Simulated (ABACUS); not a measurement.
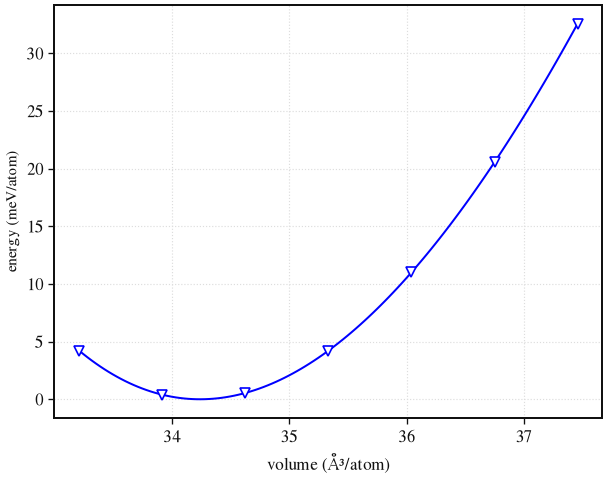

Plotted: energy against volume for CdTe, space group P6_3mc (No. 186).

Structure:
```cif
data_structure
_symmetry_space_group_name_H-M 'P 1'
_symmetry_Int_Tables_number 1
_cell_length_a 4.6333
_cell_length_b 4.6333
_cell_length_c 7.6024
_cell_angle_alpha 90.000
_cell_angle_beta 90.000
_cell_angle_gamma 120.000
_cell_volume 141.34
loop_
_atom_site_label
_atom_site_type_symbol
_atom_site_fract_x
_atom_site_fract_y
_atom_site_fract_z
_atom_site_occupancy
Te1 Te 0.66667 0.33333 0.87464 1
Te2 Te 0.33333 0.66667 0.37464 1
Cd1 Cd 0.66667 0.33333 0.50036 1
Cd2 Cd 0.33333 0.66667 0.00036 1
```

How it was computed, with ABACUS 3.10.1: DFT in plane waves or numerical atomic orbitals with pseudopotentials, no spin polarisation; energies at scaled volumes of the given cell, shape and fractions fixed, counted from the fit's minimum, third-order Birch-Murnaghan fit. Level: PBEsol.

k mesh 7×7×4; occupations Fermi–Dirac; smearing width 0.05 eV; potentials PseudoDojo NC SR 0.4.1 PBEsol standard; wave cutoff 1401 eV; density cutoff 5606 eV; program settings basis pw.

This calculation gives: equilibrium volume 34.24 Å³/atom and bulk modulus 41.2 GPa.

Now Te is replaced by S on all its sites, which gives CdS in the same structure. How do these quantities change?

The equilibrium volume falls from 34.24 to 24.74 Å³/atom (−28 %) and the bulk modulus rises from 41.2 to 61.2 GPa (+49 %).

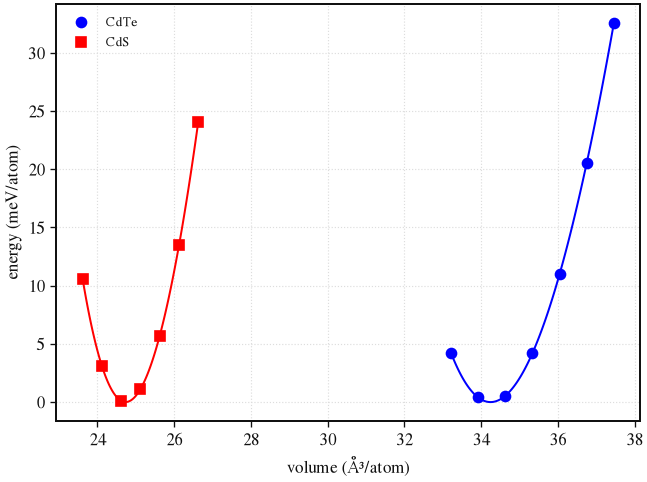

The two results together.

For both, limits of the calculation: the atomic fractions, and in a volume scan the shape, are frozen while scaling, which makes layered, chain and framework solids too stiff.

V0 and the bulk modulus come from third-order Birch–Murnaghan fits.

Run times: 16 timed runs behind this (PBEsol equation of state; inputs of 4 atoms) took 32 s to 10 min of wall time each (median 86 s), on 4 MPI ranks of AMD EPYC 9R45 (Zen 5) or Intel Xeon 6975P-C (Granite Rapids). Launch command: `OMP_NUM_THREADS=1 mpirun -np 4 abacus > log`. The hosts were shared with other jobs, which can slow a run.
